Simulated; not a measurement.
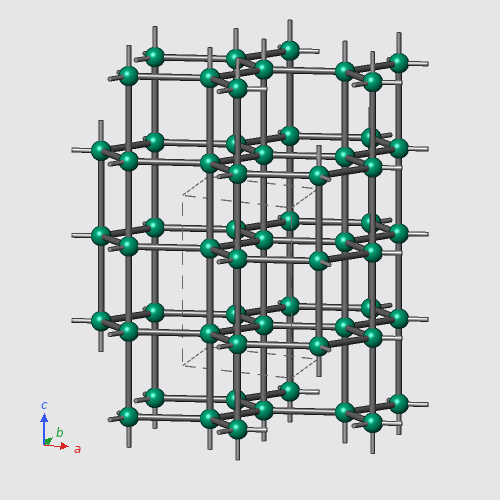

A cut-out of a periodic net derived from a crystal structure. Nodes are coloured by topological kind. Short stubs are edges that leave the cut-out.

> Classify the net: periodicity, connectivity, name.

A uninodal 5-connected, three-periodic net. It is the bnn net, known from eclipsed honeycomb layers linked along c.

> Give point symbol and coordination sequence.

4⁶·6⁴, sequence 5, 14, 29, 50, 77.

Origin of the net. MgO (space group P6_3/mmc, No. 194). Coordinates: the end point of a relaxation with DFT, PBEsol, plane waves, PAW. Bonds are taken as Mg–O below 2.4 Å. Simplification: prune 0- and 1-connected atoms, fold 2-connected ones into links. Mg and O are 5-connected nodes.

Cost: the PBEsol relaxation behind this (4 atoms in its input) took 10 s of wall time on 2 threads of Arm Neoverse V1, with a peak memory of 0.34 GiB. The host was shared, so the time is rough. The program was a development build.
